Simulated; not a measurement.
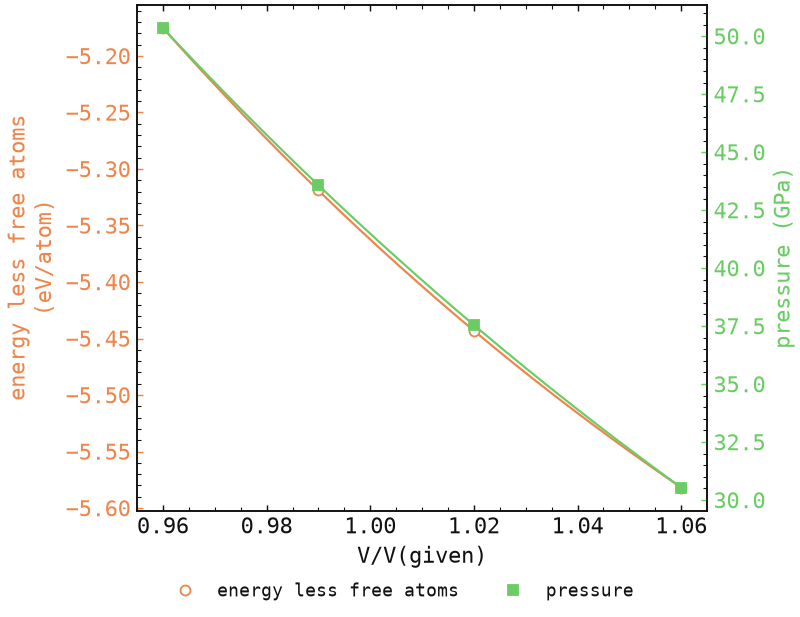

Plotted: energy less free atoms and pressure against V/V(given) for La₂O₃, space group P321 (No. 150).

Cell as given: a = 3.930 Å, b = 3.930 Å, c = 6.120 Å, α = 90.00°, β = 90.00°, γ = 120.00°; 5 atoms.

Calculation: periodic Kohn-Sham DFT of a crystal at fixed atoms, scaled to the stated factor times the given cell; pressure positive in compression, energy less spherical unpolarised free atoms. Level: PBE.

- method: all-electron LAPW
- relativity: scalar
- k mesh: 6×6×4
- occupations: Fermi–Dirac
- smearing width: 0.02 eV
- basis error target: 1 (meV/atom)
- nucleus: Gaussian

V(given) is 16.37 Å³/atom.

Give the values behind the plot as a table.

```
V/V(given)  energy less free atoms (eV/atom)  pressure (GPa)
      0.96                           -5.1753            50.4
      0.99                           -5.3190            43.6
      1.02                           -5.4431            37.5
      1.06                           -5.5819            30.5
```

Keep in mind: no spin-orbit coupling on heavy atoms; the volumes run don't bracket the minimum of the energy, so any equilibrium value is extrapolated; the atomic fractions, and in a volume scan the shape, are frozen while scaling, which makes layered, chain and framework solids too stiff.

Timing: 4 timed runs behind this (inputs of 5 atoms) took 47 to 65 s of wall time each, on 2 threads of Intel Xeon Platinum 8488C (Sapphire Rapids). Launch command: `dft run input.yaml --threads 2 --pin off --max-ram 6144MiB --backend cpu --events-out ev --progress --plain --runs-dir out`. The hosts were shared, so the times are rough. The program was a development build.
